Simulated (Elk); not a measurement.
Cell and atoms:

```yaml
crystal:
  lattice:
    - [3.95600, -0.05934, 0.00000]
    - [-0.05934, 3.95600, 0.00000]
    - [0.00000, 0.00000, 3.95600]
  atoms:
    - { symbol: N, position: [0.50000, 0.00000, 0.00000] }
    - { symbol: N, position: [0.00000, 0.50000, 0.00000] }
    - { symbol: N, position: [0.00000, 0.00000, 0.50000] }
    - { symbol: Al, position: [0.00000, 0.00000, 0.00000] }
    - { symbol: N, position: [0.50000, 0.50000, 0.50000] }
    - { symbol: Al, position: [0.50000, 0.50000, 0.00000] }
    - { symbol: Al, position: [0.50000, 0.00000, 0.50000] }
    - { symbol: Al, position: [0.00000, 0.50000, 0.50000] }
```

What would you see if this were drawn?

It has the composition AlN. Strictly the space group is Immm (No. 71, within 0.01 Å). It is a distorted form of a face-centred cubic structure, space group Fm-3m (No. 225) within 0.25 Å: rock salt (NaCl type). It has 8 atoms to the cell (4 Al, 4 N). N sits among six Al in an octahedral arrangement at 1.98 Å. Al bonds to six N in an octahedral arrangement at 1.98 Å. The bonds build a three-dimensional framework.

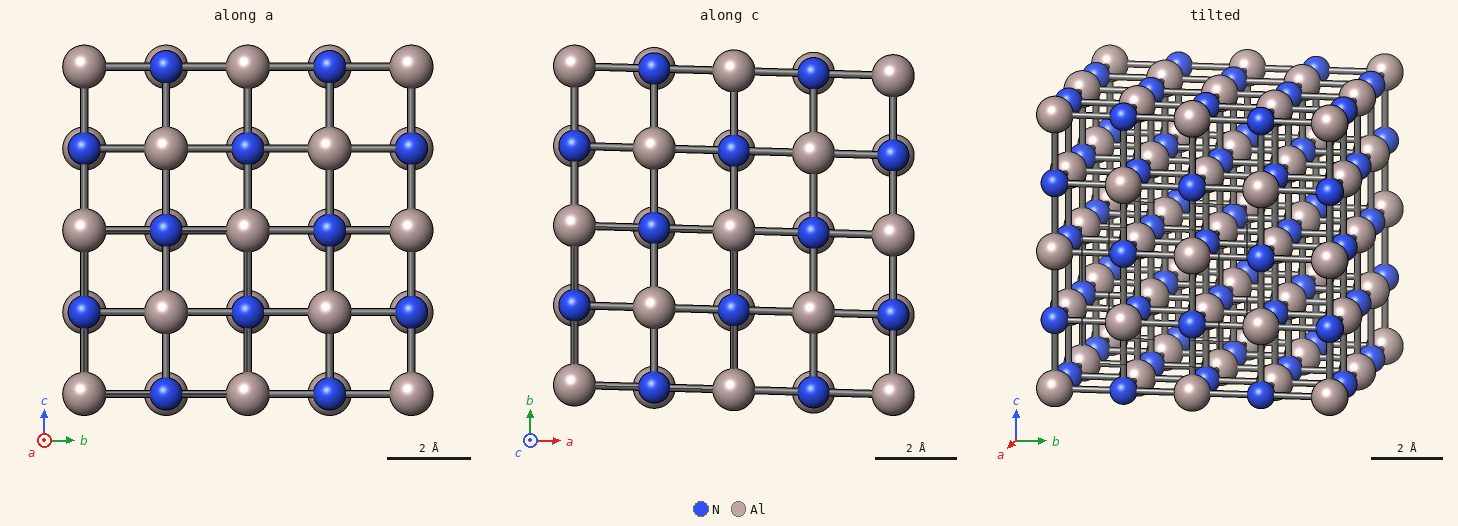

The image is a ball-and-stick drawing of a crystal, viewed along the a axis, along the c axis and slightly off an axis. A block of 2×2×2 cells is shown, with one drawn cell (a repeat of the simulation cell) in solid outline.

The initial geometry was a structure as deposited in the Crystallography Open Database. The cell was then strained or its atoms displaced on purpose. A calculation with Elk used it as input.

Timing: the Elk run behind this (2 atoms in its input) needed 79 s of wall time on one thread (processor not recorded). The command was `OMP_NUM_THREADS=1 elk`.
